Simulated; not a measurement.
**C4H6 (SMILES C1=CCC1), step by step**

We compute a structure relaxation (singlet C4H6, wB97/6-31G*), then vibrational wavenumbers (singlet C4H6, wB97/6-31G*), then the energy (singlet C4H6, CCSD(T)/def2-SV(P)), then the energy (doublet [C4H6]+, UCCSD(T)/def2-SV(P)) of C4H6. 

The results are computed with an electronic-structure code.

**The experiment to reproduce.**

NIST CCCBDB quotes, for the gas: dipole moment 0.13 D.

The runs below are set against these values where they give the same quantity.

## 1. The structure to begin with

The species is C4H6 (10 atoms), meant as a singlet with charge 0. As SMILES, `C1=CCC1`. All atoms were displaced at random from a relaxed shape. The run starts from this shape.

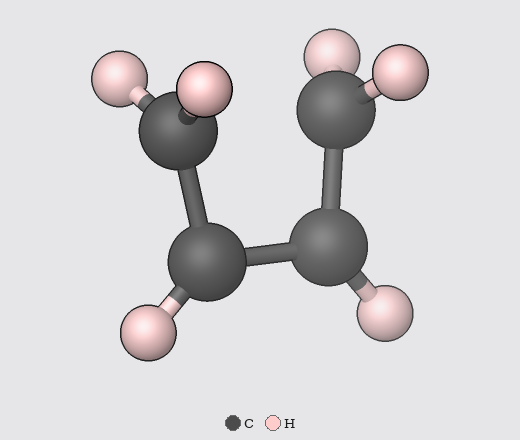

Viewed from a chosen angle; carbon dark grey, hydrogen pink.

## 2. A structure relaxation at wB97/6-31G(d) (Cartesian functions) (run 1)

in.yaml reads:

```yaml
basis:
  gaussian:
    orbitals: "6-31G*"
crystal:
  periodic: [false, false, false]
  atoms:
    - {symbol: C, position_ang: [-0.265243, 1.052701, -0.433198]}
    - {symbol: C, position_ang: [-1.058898, 0.152232, 0.302005]}
    - {symbol: C, position_ang: [-0.069654, -0.886092, 0.474606]}
    - {symbol: C, position_ang: [0.961233, 0.295521, -0.480194]}
    - {symbol: H, position_ang: [-0.384560, 1.930907, -0.867230]}
    - {symbol: H, position_ang: [-2.090318, 0.175512, 0.487741]}
    - {symbol: H, position_ang: [-0.165419, -1.747407, -0.001610]}
    - {symbol: H, position_ang: [0.332591, -1.009774, 1.454731]}
    - {symbol: H, position_ang: [1.761083, 0.466388, 0.351383]}
    - {symbol: H, position_ang: [1.258608, -0.209604, -1.290337]}
hamiltonian:
  xc: {name: wB97}
relax: {}
```

On the command line:

```sh
$ dft run in.yaml --threads 1 --pin off --max-ram 2610MiB --events-out events.jsonl --progress --plain --runs-dir runs
```

Log:

```text
Warning: RAYON_NUM_THREADS=1 ignored (pool sized by the plan → 1); use --threads N
The last accepted step is kept in runs//last_step.txt (removed where the run ends without a failure and the disk answers)
[... 30 lines left out ...]
924 factors; their error is unknown
[... 6 lines left out ...]
924 factors; their error is unknown
[... 7 lines left out ...]
924 factors; their error is unknown
[... 6 lines left out ...]
924 factors; their error is unknown
[... 6 lines left out ...]
924 factors; their error is unknown
[... 5 lines left out ...]
924 factors; their error is unknown
[... 5 lines left out ...]
Total energy: -4243.35157397 eV, -155.9402940966 hartree
[... 10 lines left out ...]
Dipole moment:     0.014637    -0.012250     0.001924 e Å
```

It took 43 s on 1 thread of Arm Neoverse V1, shared host; peak memory 0.17 GiB.

Steps, from the record of the run:

```
step  energy from the first frame kept (eV)  largest force (eV/Å)
   1                                 0.0000                8.5269
   2                                -1.7946                2.9452
   3                                -2.0324                1.3947
   4                                -2.0621                0.2690
   5                                -2.0666                0.0647
   6                                -2.0670                0.0045
```

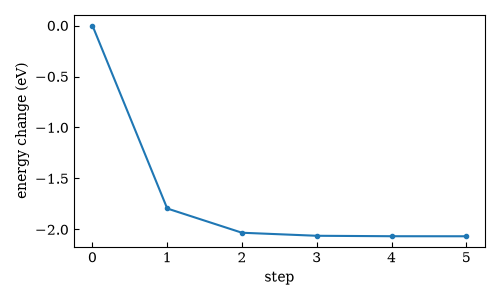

Energy along the run.

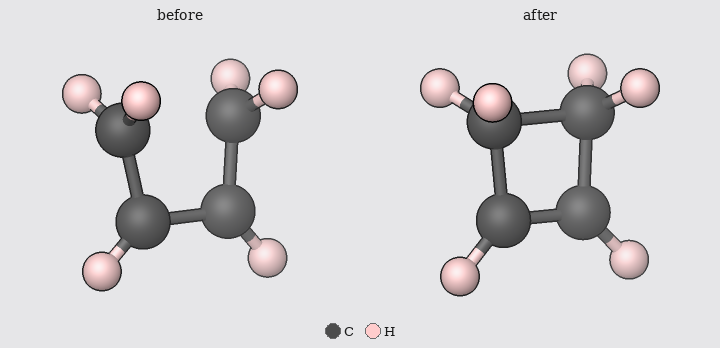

Before and after, at one scale.

After the run. Bond lengths: C1–C2 1.336 Å, C2–C3 1.515 Å, C1–C4 1.515 Å, C3–C4 1.560 Å, C1–H5 1.089 Å, C2–H6 1.089 Å, C3–H7 1.097 Å, C3–H8 1.097 Å, C4–H9 1.097 Å, C4–H10 1.097 Å. Some angles: C1–C2–C3 94.2°, C2–C1–C4 94.3°, C2–C3–C4 85.8°, C1–C4–C3 85.7°, C1–C2–H6 133.8°, C3–C2–H6 132.0°, C2–C1–H5 133.8°, C4–C1–H5 132.0°, C2–C3–H7 115.7°, C2–C3–H8 115.8°.

## 3. Vibrational wavenumbers at wB97/6-31G(d) (Cartesian functions) (run 2)

run.yaml reads:

```yaml
crystal:
  periodic: [false, false, false]
  atoms:
    - {symbol: C, position_ang: [-0.282349, 1.037380, -0.421572]}
    - {symbol: C, position_ang: [-1.075711, 0.190975, 0.240932]}
    - {symbol: C, position_ang: [0.010060, -0.845571, 0.443217]}
    - {symbol: C, position_ang: [0.936901, 0.143308, -0.330164]}
    - {symbol: H, position_ang: [-0.434975, 2.017274, -0.871509]}
    - {symbol: H, position_ang: [-2.123032, 0.216326, 0.538272]}
    - {symbol: H, position_ang: [-0.152058, -1.809169, -0.056435]}
    - {symbol: H, position_ang: [0.303346, -1.032040, 1.484208]}
    - {symbol: H, position_ang: [1.775881, 0.540081, 0.255643]}
    - {symbol: H, position_ang: [1.321359, -0.238180, -1.284694]}
basis:
  gaussian: {orbitals: "6-31G*"}
hamiltonian: {xc: {name: wB97}}
phonons: {}
```

On the command line:

```sh
$ dft run run.yaml --threads 1 --pin off --max-ram 2610MiB --events-out events.jsonl --progress --plain --runs-dir runs
```

Log:

```text
Warning: RAYON_NUM_THREADS=1 ignored (pool sized by the plan → 1); use --threads N
[... 35 lines left out ...]
924 factors; their error is unknown
[... 62 lines left out ...]
924 factors; their error is unknown
[... 62 lines left out ...]
924 factors; their error is unknown
[... 62 lines left out ...]
924 factors; their error is unknown
[... 62 lines left out ...]
924 factors; their error is unknown
[... 61 lines left out ...]
924 factors; their error is unknown
[... 18 lines left out ...]
924 factors; their error is unknown
[... 6 lines left out ...]
924 factors; their error is unknown
[... 5 lines left out ...]
924 factors; their error is unknown
[... 5 lines left out ...]
924 factors; their error is unknown
[... 5 lines left out ...]
924 factors; their error is unknown
[... 6 lines left out ...]
924 factors; their error is unknown
[... 15 lines left out ...]
Dipole moment:     0.014635    -0.012251     0.001924 e Å
Vibrations: 316.60 662.92 857.26 885.82 940.77 951.54 964.61 1028.86 1061.64 1123.65 1167.31 1198.27 1259.17 1268.76 1364.99 1499.52 1528.31 1715.00 3107.95 3115.79 3162.16 3175.32 3237.54 3270.05 cm⁻¹, zero-point energy 2.409249 eV
```

Run time: 4.1 min. Hardware: 1 thread of Arm Neoverse V1, shared host; peak memory 0.15 GiB.

## 4. The energy at CCSD(T)/def2-SV(P) (run 3)

input.yaml reads:

```yaml
crystal:
  periodic: [false, false, false]
  atoms:
    - {symbol: C, position_ang: [-0.282349, 1.037380, -0.421572]}
    - {symbol: C, position_ang: [-1.075711, 0.190975, 0.240932]}
    - {symbol: C, position_ang: [0.010060, -0.845571, 0.443217]}
    - {symbol: C, position_ang: [0.936901, 0.143308, -0.330164]}
    - {symbol: H, position_ang: [-0.434975, 2.017274, -0.871509]}
    - {symbol: H, position_ang: [-2.123032, 0.216326, 0.538272]}
    - {symbol: H, position_ang: [-0.152058, -1.809169, -0.056435]}
    - {symbol: H, position_ang: [0.303346, -1.032040, 1.484208]}
    - {symbol: H, position_ang: [1.775881, 0.540081, 0.255643]}
    - {symbol: H, position_ang: [1.321359, -0.238180, -1.284694]}
basis:
  gaussian: {orbitals: def2-SV_P_.json}
correlation: {method: ccsd_t}
scf: {omitted_lower_state_checks: [cluster_reference]}
output: {orbitals: {seedname: orbitals}}
```

The basis set def2-SV(P) is read from a file made from the Basis Set Exchange's data (not shown).

On the command line:

```sh
$ dft run input.yaml --threads 1 --pin off --max-ram 2610MiB --events-out events.jsonl --progress --plain --runs-dir runs
```

Log (excerpt; [...] marks lines left out):

```text
Warning: RAYON_NUM_THREADS=1 ignored (pool sized by the plan → 1); use --threads N
Functional definition: HF
  name "HF"
[...]
778 factors; integrals over basis functions are off by at most 8.4e-4 eV
[...]
mean field -4211.51936021 eV, -154.7704818175 hartree, gradient 2.0e-6 eV, S^2 0.000000; 0 other end points of the search recorded, 0 dependent functions left out
4 core orbitals not correlated: weight in the atoms' cores, before any rotation towards them, 1.000 or more for the frozen orbitals, at most 0.000 for the correlated occupied ones
reference -4211.51936021 eV, -154.7704818175 hartree; 11, 11 occupied and 53, 53 virtual orbitals, 778 factors
second order -13.62744070 eV of doubles, -0.00000000 eV of singles
cycle   1  -14.22016309 eV  change   -5.9e-1 eV  update   8.4e-2
[...]
cycle   8  -14.73916158 eV  change    2.4e-7 eV  update   1.6e-5
perturbative correction -0.52127361 eV, -0.0191564520 hartree
Total energy: -4226.77979541 eV, -155.3312924670 hartree
Checks for a lower state left out: cluster_reference
```

Wall time 2.5 s (1 thread of Arm Neoverse V1, shared host); peak memory 0.19 GiB.

## 5. The doublet cation: the energy at UCCSD(T)/def2-SV(P) (run 4)

molecule.yaml reads:

```yaml
crystal:
  periodic: [false, false, false]
  atoms:
    - {symbol: C, position_ang: [-0.282349, 1.037380, -0.421572]}
    - {symbol: C, position_ang: [-1.075711, 0.190975, 0.240932]}
    - {symbol: C, position_ang: [0.010060, -0.845571, 0.443217]}
    - {symbol: C, position_ang: [0.936901, 0.143308, -0.330164]}
    - {symbol: H, position_ang: [-0.434975, 2.017274, -0.871509]}
    - {symbol: H, position_ang: [-2.123032, 0.216326, 0.538272]}
    - {symbol: H, position_ang: [-0.152058, -1.809169, -0.056435]}
    - {symbol: H, position_ang: [0.303346, -1.032040, 1.484208]}
    - {symbol: H, position_ang: [1.775881, 0.540081, 0.255643]}
    - {symbol: H, position_ang: [1.321359, -0.238180, -1.284694]}
basis:
  gaussian: {orbitals: def2-SV_P_.json}
correlation: {method: ccsd_t}
total_charge: 1
scf: {omitted_lower_state_checks: [cluster_reference]}
magnetization: {spin_polarized: true, initial_magnetization: 1}
```

The basis set def2-SV(P) is read from a file made from the Basis Set Exchange's data (not shown).

On the command line:

```sh
$ dft run molecule.yaml --threads 1 --pin off --max-ram 2610MiB --events-out events.jsonl --progress --plain --runs-dir runs
```

Log (excerpt; [...] marks lines left out):

```text
Warning: RAYON_NUM_THREADS=1 ignored (pool sized by the plan → 1); use --threads N
Functional definition: HF
  name "HF"
[...]
778 factors; integrals over basis functions are off by at most 8.4e-4 eV
[...]
mean field -4203.23125707 eV, -154.4658996449 hartree, gradient 2.6e-6 eV, S^2 0.755968; 0 other end points of the search recorded, 0 dependent functions left out
4 core orbitals not correlated: weight in the atoms' cores, before any rotation towards them, 1.000 or more for the frozen orbitals, at most 0.000 for the correlated occupied ones
reference -4203.23125707 eV, -154.4658996449 hartree; 11, 10 occupied and 53, 54 virtual orbitals, 778 factors
second order -12.28829068 eV of doubles, -0.00000000 eV of singles
cycle   1  -13.13141506 eV  change   -8.4e-1 eV  update   8.6e-2
[...]
cycle  10  -13.61557873 eV  change   -2.0e-8 eV  update   1.4e-5
perturbative correction -0.43494154 eV, -0.0159838069 hartree
Total energy: -4217.28177734 eV, -154.9822467412 hartree
Checks for a lower state left out: cluster_reference
```

Run time: 8.4 s. Hardware: 1 thread of Arm Neoverse V1, shared host; peak memory 0.34 GiB.

## 6. What came out

| quantity | value |
| --- | --- |
| run 1, wB97/6-31G*: total energy at the end | -155.94029 Eh |
| run 1, wB97/6-31G*: dipole moment | 0.09 D |
| run 2, wB97/6-31G*: largest force on an atom | 0.005 eV/Å |
| run 2, wB97/6-31G*: lowest harmonic wavenumber | 317 cm⁻¹ |
| run 2, wB97/6-31G*: highest harmonic wavenumber | 3270 cm⁻¹ |
| run 2, wB97/6-31G*: zero-point energy | 232.5 kJ/mol |
| run 3, CCSD(T)/def2-SV(P): total energy | -155.33129 Eh |
| run 3, CCSD(T)/def2-SV(P): HOMO energy (Hartree–Fock orbitals) | -9.64 eV |
| run 3, CCSD(T)/def2-SV(P): LUMO energy (Hartree–Fock orbitals) | 4.73 eV |
| run 3, CCSD(T)/def2-SV(P): HOMO–LUMO gap (Hartree–Fock orbitals) | 14.37 eV |
| run 3, CCSD(T)/def2-SV(P): correlation energy (4 core orbitals frozen) | -560.8 mEh |
| run 3, CCSD(T)/def2-SV(P): (T) correction | -19.16 mEh |
| run 3, CCSD(T)/def2-SV(P): T1 diagnostic | 0.010 |
| doublet cation: total energy | -154.98225 Eh |
| doublet cation: correlation energy (4 core orbitals frozen) | -516.3 mEh |
| doublet cation: (T) correction | -15.98 mEh |
| doublet cation: ⟨S²⟩ of the reference determinant | 0.756 |
| doublet cation: T1 diagnostic | 0.017 |
| vertical ionisation energy (to the doublet cation) | 9.498 eV |

What this shows: The vertical ionisation energy comes to 9.50 eV (916 kJ/mol). The optimisation (run 1, wB97/6-31G*) took 5 steps and changed the energy by -2.067 eV. All 24 modes (run 2, wB97/6-31G*) are real, so the shape is a minimum at this level. Mulliken charges (run 2, wB97/6-31G*) run from -0.33 on C4 to +0.16 on H9. At wB97/6-31G*: Experiment gives 0.13 D for the dipole moment (NIST CCCBDB), so the computed value is 0.04 D (29 %) too low. The triples (run 3, CCSD(T)/def2-SV(P)) make up 3.4 % of the correlation energy.
